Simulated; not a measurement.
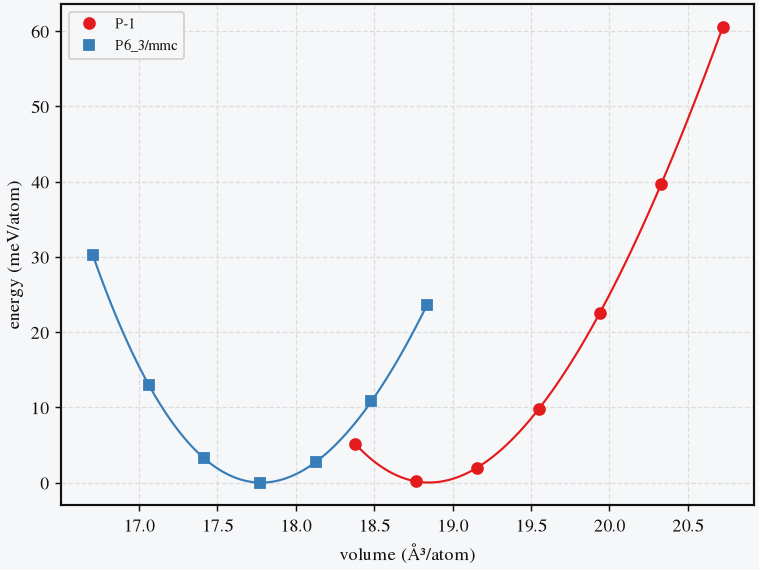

Plotted: energy against volume, with one curve for each structure, for Au. Each energy curve has its own zero, so the curves don't rank the structures.

Computed with an electronic-structure code: plane-wave DFT, no spin polarisation; energies at scaled volumes of the given cell, shape and fractions fixed, counted from the fit's minimum, third-order Birch-Murnaghan fit. Level: HSE06.

k mesh 6×6×4; occupations Fermi–Dirac; smearing width 0.05 eV; potentials built-in PAW; wave cutoff 420 eV; density cutoff 1680 eV.

**Order the curves by fitted equilibrium volume, smallest first.**

P6_3/mmc 17.779, P-1 18.849 Å³/atom.

Limits of the calculation: coarse k mesh; spin-orbit coupling left out, heavy elements; the atomic fractions, and in a volume scan the shape, are frozen while scaling, which makes layered, chain and framework solids too stiff.

Cost: of two timed runs behind this (HSE06 equation of state; inputs of 2 atoms), the shorter took 1.9 min of wall time and the longer 4.8 min, on 2 threads of AMD EPYC 7R13 (Zen 3). The hosts were shared with other jobs. The program was a development build.
